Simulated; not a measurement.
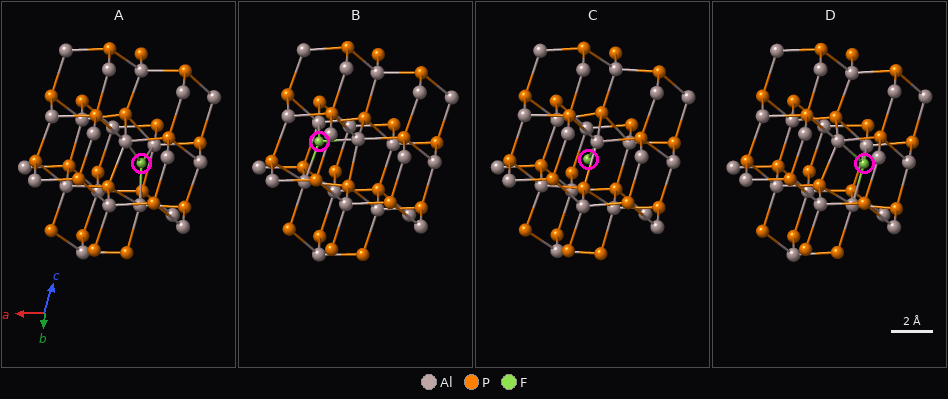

4 geometries from a converged minimum-energy path of a defect cell of composition Al16P16F (cell charge −1) (33 atoms in the cell), shuffled. Style: ball-and-stick. Shown: the atoms within 6.1 Å of the middle of the path, from a free direction. The moving atom is ringed, with any periodic copies. Bonds to atoms that aren't drawn are left out.

Theory: DFT PBEsol, scalar-relativistic, plane waves, PAW. Run with plane-wave cutoff 420 eV; k-point mesh 2 × 2 × 2; Gaussian smearing 0.02 eV; 5 movable images; climbing image.

### Which frame is the top of the path?

C. In order along the path, whose images run from 0 to 6: D (image 0, 0.00 eV), A (image 1, +0.34 eV), C (image 3, +1.43 eV), B (image 6, 0.00 eV). The F atom travels furthest, 3.70 Å from end to end, along [2 1 1], on a path that bends up to 0.70 Å away from the straight line. At the highest image its nearest neighbour (Al) is 1.83 Å away, against 2.12 Å at the start, and the surrounding atoms stand up to 0.27 Å off the mean of their end positions.

Limits of the set-up: the cell is charged, on a uniform background, and energies carry no finite-size correction.

Cost: a run of the PBEsol path search behind this (33 atoms in its input) took 3.1 min of wall time on 4 threads of AMD EPYC 9R45 (Zen 5), with a peak memory of 2.9 GiB. The command was `dft run input.yaml --threads 4 --pin off --max-ram 8192MiB --backend cpu --events-out ev --progress --plain --runs-dir out`. The host was shared, and the program was a development build.
